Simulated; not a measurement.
```yaml
crystal:
  lattice:
    - [3.18518, 0.00000, 0.00000]
    - [-1.59259, 2.75844, 0.00000]
    - [0.00000, 0.00000, 22.31500]
  atoms:
    - { symbol: Mo, position: [0.66667, 0.33333, 0.33311] }
    - { symbol: Mo, position: [0.33333, 0.66667, 0.66644] }
    - { symbol: Mo, position: [0.00000, 0.00000, 0.99978] }
    - { symbol: S, position: [0.33333, 0.66667, 0.06980] }
    - { symbol: S, position: [0.00000, 0.00000, 0.40313] }
    - { symbol: S, position: [0.66667, 0.33333, 0.73647] }
    - { symbol: S, position: [0.00000, 0.00000, 0.26309] }
    - { symbol: S, position: [0.66667, 0.33333, 0.59642] }
    - { symbol: S, position: [0.33333, 0.66667, 0.92976] }
```

Space group R3m; a cell that goes back to a database of computed crystals (as listed there, or changed since), not necessarily the ambient phase; computed without spin polarisation.

Computed with DFT PBE, scalar-relativistic, plane waves, PAW.

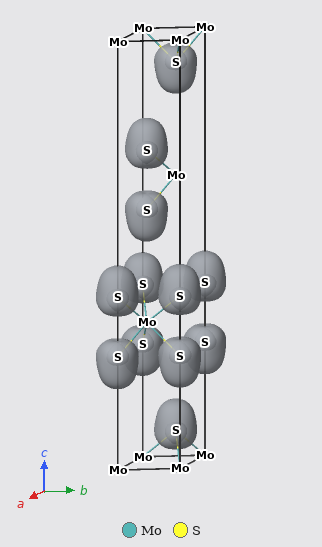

MoS₂. Isosurface of the electron localisation function at 0.7 (grey), seen slightly off an axis. Core shells and regions of very low density are left out. Sticks mark near contacts.

In a PAW calculation such maps are meaningful between the atoms, not at the nuclei.

Question: Identify the bonds, lone pairs and shells in this picture.

Answer: The surface consists of six regions wrapped around S (the valence shell of each), counted in one cell of 9 atoms. Any copies at cell faces, edges or corners count once. Along the contacts the grid gives the following. Mo–S (2.41 Å): the ELF peaks at about 0.85 in the valence shell of S, 0.8 Å from its nucleus, and is about 0.45 at the midpoint.

Question: Does the calculation give a band gap?

Answer: It is gapped, with a Kohn–Sham gap of 1.5 eV on the k-point mesh, an upper bound to the gap of this method.

Cost: a run of the PBE cell relaxation behind this (3 atoms in its input) took 4.6 min (wall time) on one thread of Intel Xeon Platinum 8488C (Sapphire Rapids), with a peak memory of 0.58 GiB. Launch command: `dft run input.yaml --threads 1 --pin off --max-ram 2560MiB --backend cpu --events-out ev --progress --plain --runs-dir out`. The host was shared with other jobs. The program was a development build.
